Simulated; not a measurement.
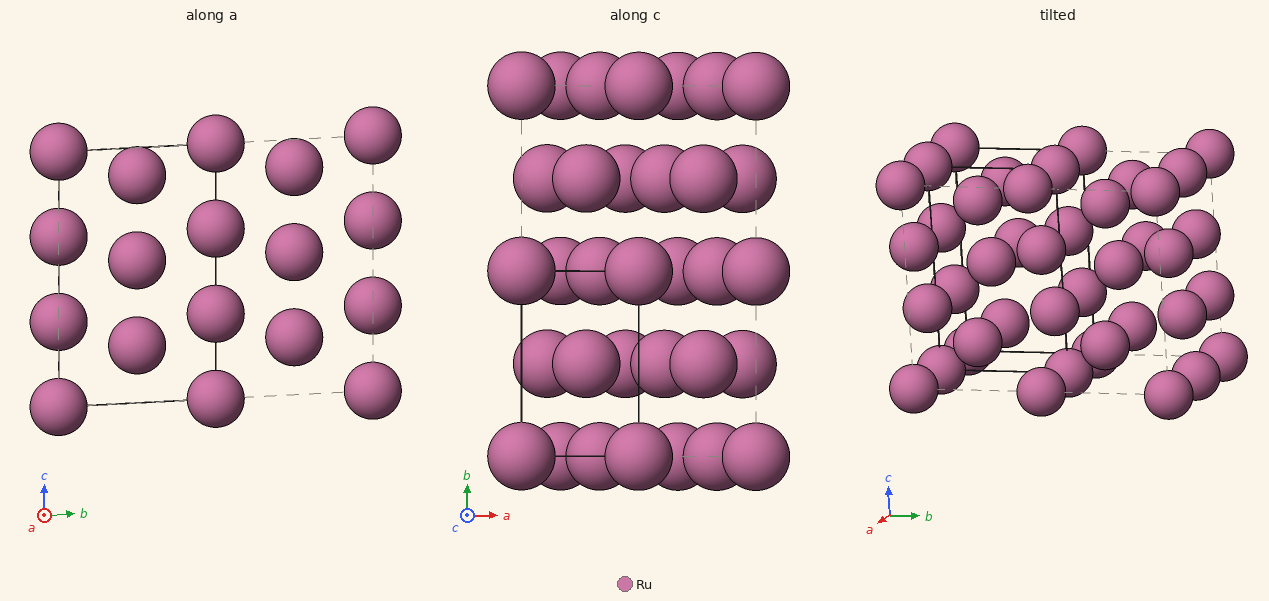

The figure gives a spheres-only picture of the atoms, viewed along the a axis, along the c axis and slightly off an axis. One unit cell is drawn solid; the view covers 2×2×1 cells. Cell: a = 2.751 Å, b = 4.270 Å, c = 7.063 Å, α = 87.00°, β = 78.86°, γ = 89.56°.

Describe the arrangement of the atoms.

The element is ruthenium. Strictly the space group is P-1 (No. 2, within 0.01 Å). It is a distorted form of a primitive hexagonal structure, space group P6_3/mmc (No. 194) within 0.45 Å: hexagonal close-packed (Mg type). The cell holds six atoms. The neighbours of Ru are twelve Ru in a distorted anticuboctahedral arrangement at about 2.6 to 2.8 Å.

The structure was taken from a structure based on an entry of the Crystallography Open Database. It was relaxed with the program, DFT PBE, scalar-relativistic, plane waves, PAW under a constraint or pressure on the cell, so some stress remains.

At this level of theory the run's own cell isn't at rest (compressed, at 6 GPa), so its distances can differ from those at equilibrium, the more so the softer the solid.

Run time: a run of the PBE cell relaxation behind this (6 atoms in its input) took 30 s (wall time) on 8 threads of Intel Xeon Platinum 8488C (Sapphire Rapids), with a peak memory of 1.3 GiB. The host was shared, so the time is rough. The program was a development build.
